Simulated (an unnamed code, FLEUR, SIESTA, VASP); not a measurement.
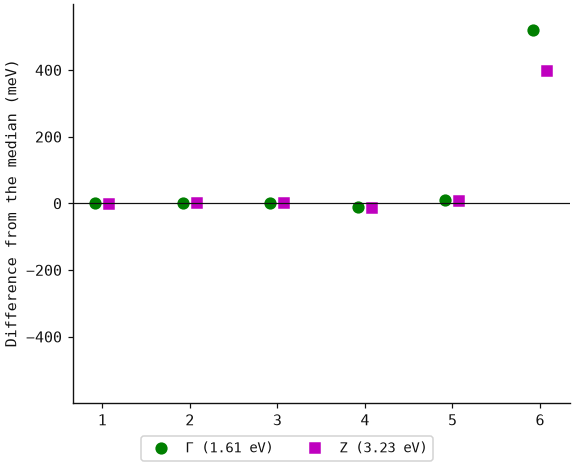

Lowest conduction level at each named k point, counted from the valence-band top at Γ, for CuI, space group P4/nmm (No. 129), 4 atoms in the cell; a = 4.090 Å, c = 6.551 Å (tetragonal axes). Six runs by four programs used PBE (no spin polarisation, no spin-orbit coupling) on the same cell and 7×7×4 k mesh. The plot shows each result less the median of the plane-wave and all-electron runs, which the legend gives.

### The programs are the unnamed code, the unnamed code (PAW made for the crystal), unnamed-code LAPW, FLEUR, SIESTA and VASP. Which number lies farthest out, and which program is it likely to be?

Number 6, off by +521 meV at Γ; it is SIESTA (local basis). The numbers: 1 the unnamed code; 2 unnamed-code LAPW; 3 the unnamed code (PAW made for the crystal); 4 FLEUR; 5 VASP; 6 SIESTA.

The plane-wave and all-electron programs (unnamed code, FLEUR, unnamed-code LAPW, VASP and the unnamed code (PAW made for the crystal)) agree within 23 meV at these points; their potentials differ as well, also in the shells treated as valence. SIESTA departs by up to +521 meV (at Γ).

```
                          program          kind  valence electrons  Γ (eV)  Z (eV)
                          unnamed   plane waves                 72   1.610   3.228
                     unnamed LAPW  all-electron                  –   1.610   3.229
unnamed code (PAW made for the crystal)  all-electron                  –   1.610   3.229
                            FLEUR  all-electron                  –   1.598   3.215
                             VASP   plane waves                 36   1.620   3.237
                           SIESTA   local basis                 52   2.131   3.627
```

Settings. Unnamed-code PAW, 420 eV cutoff, Fermi-Dirac smearing of 0.05 eV (unnamed code). all-electron LAPW, Fermi-Dirac smearing of 0.05 eV (unnamed code). PAW data sets made for the crystal, fixed occupations (unnamed code). all-electron, Fermi-Dirac smearing of 0.05 eV (FLEUR MaX-R8.1 (later development tree)). VASP PAW PBE potentials, release 64 (I, Cu), 520 eV cutoff, Fermi-Dirac smearing of 0.05 eV (VASP 6.6.1). PseudoDojo 0.4 standard (PBE files), Fermi-Dirac smearing of 0.05 eV (SIESTA 5.4.2).

Spin-orbit coupling is left out, which matters for I. LDA, GGA and most meta-GGA functionals understate gaps. The usual form of CuI is zincblende. SIESTA: the basis of atomic orbitals isn't converged, which shifts gaps and empty levels.

Timing (inputs of 4 atoms, wall time): PBE single point in the unnamed code (2 runs), 8.5 to 35 s each on 2 threads. The times give a sense of scale. The hosts were shared, and the unnamed code was a development build.
